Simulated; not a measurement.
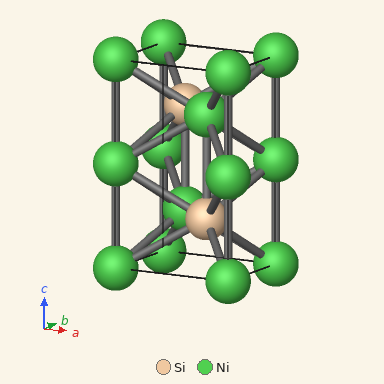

This ball-and-stick model is shown slightly off an axis. The lines enclose the simulation cell; boundary atoms appear with their images.

```xyz
6
Lattice="3.9119 0.0000 0.0000 -1.9560 3.3878 0.0000 0.0000 0.0000 4.9915" Properties=species:S:1:pos:R:3 pbc="T T T"
Si    0.0000    2.2586    3.7436
Si    1.9560    1.1293    1.2479
Ni    3.9119    0.0000    4.9915
Ni    3.9119    0.0000    2.4957
Ni    0.0000    2.2586    1.2479
Ni    1.9560    1.1293    3.7436
```

Run with DFT PBE, scalar-relativistic, plane waves, PAW and these settings: a 420 eV plane-wave basis, a 12×12×8 mesh of k-points, Gaussian smearing of 0.1 eV, no spin polarisation (a spin-restricted run, not always the ground state).

Q: How are the electrons shared out in a Bader analysis?

A: Si +0.50 e; Ni -0.48 to -0.02 e.

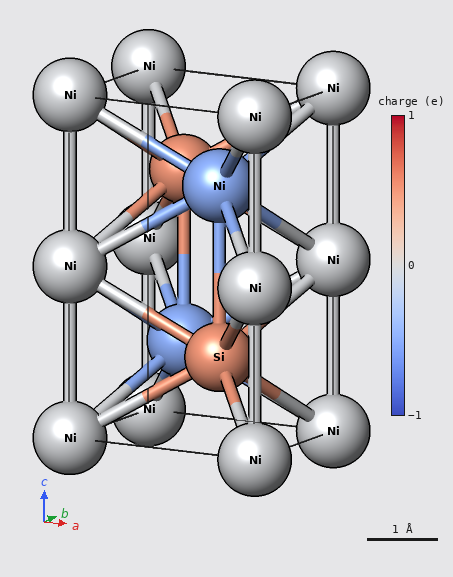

The atoms coloured by those charges.

The structure was taken from a structure as deposited in the Crystallography Open Database. Earlier steps of the study may have refined or changed the cell and positions. It went into a calculation with the program.

A run of the PBE single point behind this (6 atoms in its input) needed 1.8 min on one thread of Arm Neoverse V2. Command: `dft run input.yaml --threads 1 --pin off --max-ram 2560MiB --backend cpu --events-out ev --progress --plain --runs-dir out`. The host was shared with other jobs. The program was a development build.
